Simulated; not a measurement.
SnO2 (slab)

Input

```
crystal:
  lattice:
    - [4.7689900187, 0.0, 0.0]
    - [0.0, 5.7498370083, 0.0]
    - [0.0, 0.0, 21.9601762788]
  atoms:
    - { symbol: O, position: [0.1937236165, 0.9772305516, 0.3415273131] }
    - { symbol: O, position: [0.3062763835, 0.4772305516, 0.3415273131] }
    - { symbol: Sn, position: [0.0, 0.6879260562, 0.378683647] }
    - { symbol: Sn, position: [0.5, 0.1879260562, 0.378683647] }
    - { symbol: O, position: [0.6937236165, 0.8986215608, 0.4158399808] }
    - { symbol: O, position: [0.8062763835, 0.3986215608, 0.4158399808] }
    - { symbol: O, position: [0.1937236165, 0.6651566077, 0.4628436661] }
    - { symbol: O, position: [0.3062763835, 0.1651566077, 0.4628436661] }
    - { symbol: Sn, position: [0.0, 0.3758521123, 0.5] }
    - { symbol: Sn, position: [0.5, 0.8758521123, 0.5] }
    - { symbol: O, position: [0.6937236165, 0.5865476169, 0.5371563339] }
    - { symbol: O, position: [0.8062763835, 0.0865476169, 0.5371563339] }
    - { symbol: O, position: [0.1937236165, 0.3530826639, 0.5841600192] }
    - { symbol: O, position: [0.3062763835, 0.8530826639, 0.5841600192] }
    - { symbol: Sn, position: [0.0, 0.0637781685, 0.621316353] }
    - { symbol: Sn, position: [0.5, 0.5637781685, 0.621316353] }
    - { symbol: O, position: [0.6937236165, 0.2744736731, 0.6584726869] }
    - { symbol: O, position: [0.8062763835, 0.7744736731, 0.6584726869] }
basis:
  ecutwfc: 420
kpoints:
  mp_grid: { grid: [6, 5, 1] }
hamiltonian:
  xc: pbesol
scf:
  occupations: { method: gaussian, width: 0.05 }
output:
  forces: true
  eigenvalues: true
  write_density: true
  write_potential: true
  elf: true
  volumetric_format: npy
relax:
  adjacent_minimum: "off"
  f_tol: 0.02
  max_steps: 60
efield:
  axis: 3
  dipole_correction: true
```

Run with:

```sh
dft run input.yaml --threads 2 --pin off --max-ram 5120MiB --backend cpu --events-out ev --progress --plain --runs-dir out
```

The fields are those of the relaxed geometry.

Method: DFT PBEsol, scalar-relativistic, plane waves, PAW.

Core electrons are frozen (PAW), and the valence fields are smoothed inside the atomic spheres.

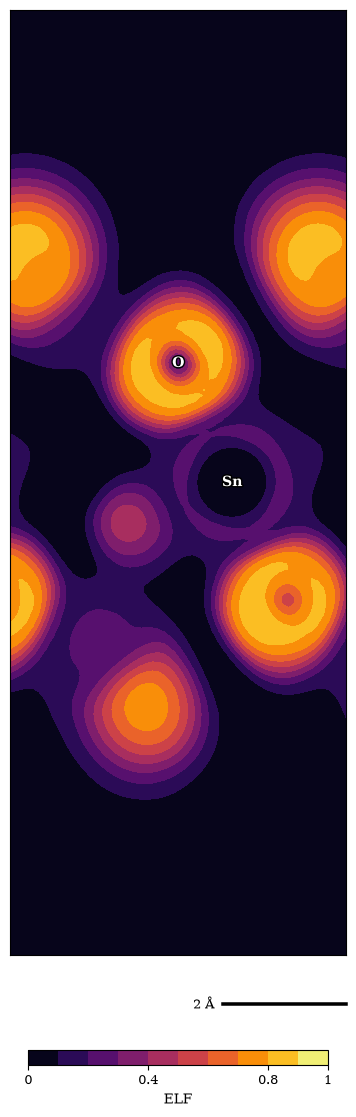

Figure 1. Electron localisation function on the (010) plane of the calculation cell, a cut from vacuum to vacuum.

**What does the map show?**

- The section cuts through Sn and O sites.
- Atoms just off the plane (O, 0.3 Å away and Sn, 0.9 Å away) can leave unmarked features too.
- Sn–O (2.13 Å): the ELF peaks at about 0.80 in the valence shell of O, 0.6 Å from its nucleus, and is about 0.25 at the midpoint (no localised pair shows between them).
- The ELF also peaks beside O, away from the bonds: lone-pair regions.

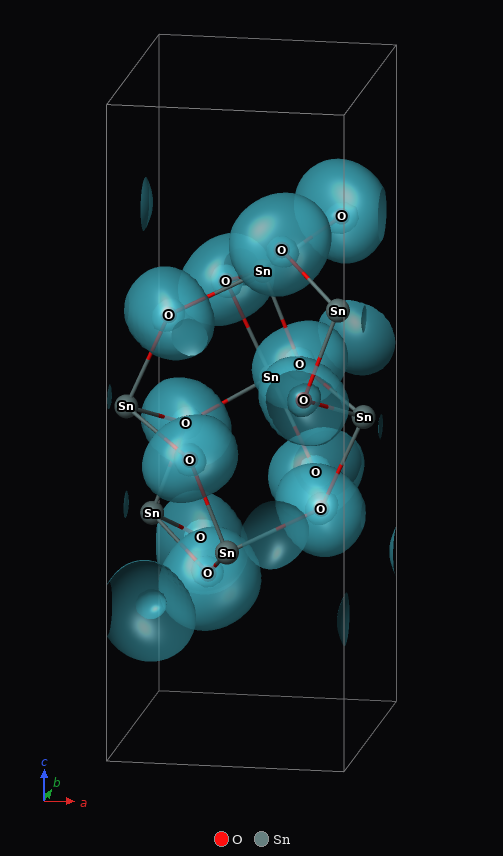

Figure 2. Isosurface of the electron localisation function at 0.65 (cyan), seen slightly off an axis. Core shells and regions of very low density are left out. Sticks mark near contacts.

**Describe the localisation domains.**

At this value the surface marks out twelve regions wrapped around O (the valence shell of each), counted in one cell of 18 atoms. Counts are for one cell; the picture repeats the cell along the surface. Profiles from the grid: Sn–O (1.98 Å): the ELF peaks at about 0.75 in the valence shell of O, 0.6 Å from its nucleus, and is about 0.30 at the midpoint: no localised pair shows between them. Sn–O (2.02 Å): the ELF peaks at about 0.80 in the valence shell of O, 0.6 Å from its nucleus, and is about 0.25 at the midpoint; no localised pair shows between them.

**Does the calculation make it a metal, or give it a gap?**

It is gapped, with a Kohn–Sham gap of 0.81 eV at the computed k-points (the band edges may lie off the mesh, which would make the gap smaller).

The PBEsol relaxation behind this (18 atoms in its input) took 5.6 min (wall time) on 2 threads of Intel Xeon at 2.7 GHz, with a peak memory of 1.3 GiB. The host was shared, and the program was a development build.
